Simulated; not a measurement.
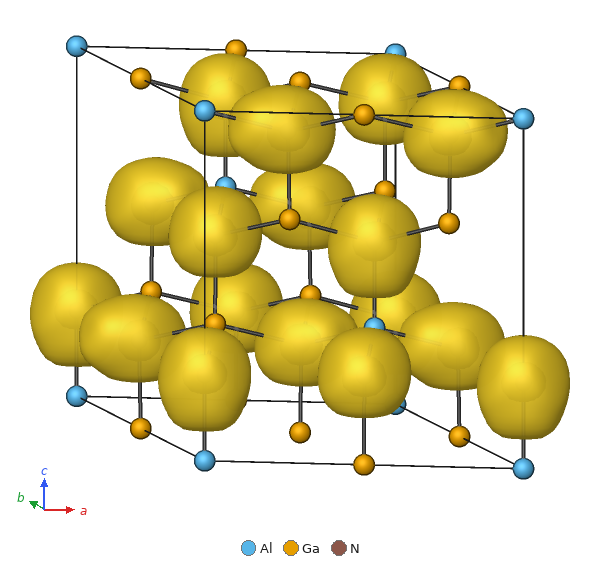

*AlGa3N4. Isosurface of the electron localisation function at 0.65 (yellow), seen slightly off an axis. Core shells and regions of very low density are left out. Sticks mark near contacts.*

Space group R3m; a point of a scan over the structure, not its minimum; a cell that goes back to a database of computed crystals (as listed there, or changed since), not necessarily the ambient phase; not relaxed (largest force 1.5 eV/Å); computed pressure about 3 GPa in this cell; PAW files of the earlier set (soft_1).

Computed with DFT LDA, scalar-relativistic, plane waves, PAW.

**What do the ELF domains correspond to?**

The ELF exceeds this value in twelve regions on N in which the atom's valence shell and bonds are merged, counted in one cell of 24 atoms. Any copies at cell faces, edges or corners count once. Along the contacts the grid gives the following. Al–N (1.77 Å): the ELF peaks at about 0.90 between the atoms, as expected for a polar covalent bond. Ga–N (1.82 Å): the ELF peaks at about 0.85 in the valence shell of N, 0.6 Å from its nucleus, and is about 0.50 at the midpoint.

**Does the calculation give a band gap?**

It is gapped, with a Kohn–Sham gap of 2.2 eV on the k-point mesh, an upper bound to the gap of this method.

The LDA single point behind this (8 atoms in its input) took 9.3 s of wall time on 2 threads of Arm Neoverse V2, with a peak memory of 0.4 GiB. The command was `dft run input.yaml --threads 2 --pin off --max-ram 4096MiB --backend cpu --events-out ev --progress --plain --runs-dir out`. The host was shared, and the program was a development build.
